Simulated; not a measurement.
Consider C.

```cif
data_structure
_symmetry_space_group_name_H-M 'P 1'
_symmetry_Int_Tables_number 1
_cell_length_a 2.4589
_cell_length_b 2.4589
_cell_length_c 10.9327
_cell_angle_alpha 85.830
_cell_angle_beta 84.623
_cell_angle_gamma 60.000
_cell_volume 56.97
loop_
_atom_site_label
_atom_site_type_symbol
_atom_site_fract_x
_atom_site_fract_y
_atom_site_fract_z
_atom_site_occupancy
C1 C 0.27777 0.72222 0.16668 1
C2 C 0.38888 0.94444 0.83335 1
C3 C 0.83333 0.33333 0.50001 1
C4 C 0.16667 0.66667 0.49999 1
C5 C 0.61112 0.05556 0.16665 1
C6 C 0.72223 0.27778 0.83332 1
```

Space group P-1; a cell that goes back to a database of computed crystals (as listed there, or changed since), not necessarily the ambient phase.

The calculation used an electronic-structure code, DFT PBEsol, scalar-relativistic, plane waves, PAW.

What can the converged valence pseudo-density and electron localisation function tell about the bonding?

C–C (1.42 Å): ρ at the midpoint is about 2 e/Å³; the ELF peaks at about 0.95 between the atoms (a covalent bond).

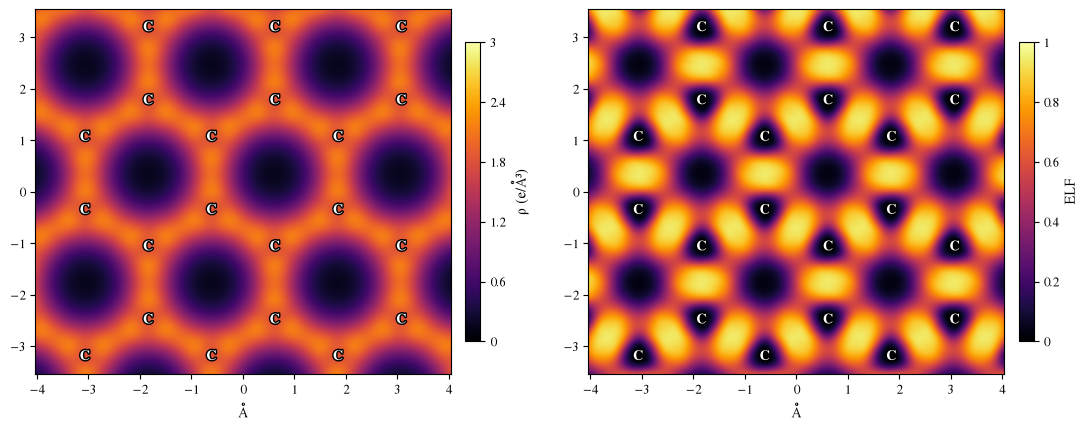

Computed valence pseudo-density and electron localisation function on the (001) plane of the conventional cell, in this order. 

In a PAW calculation such maps are meaningful between the atoms, not at the nuclei.

A run of the PBEsol single point behind this (6 atoms in its input) took 6.3 s (wall time) on 2 threads of AMD EPYC 7R43 (Zen 3), with a peak memory of 0.5 GiB. The command was `dft run input.yaml --threads 2 --pin off --max-ram 5120MiB --backend cpu --events-out ev --progress --plain --runs-dir out`. The host was shared with other jobs. The program was a development build.
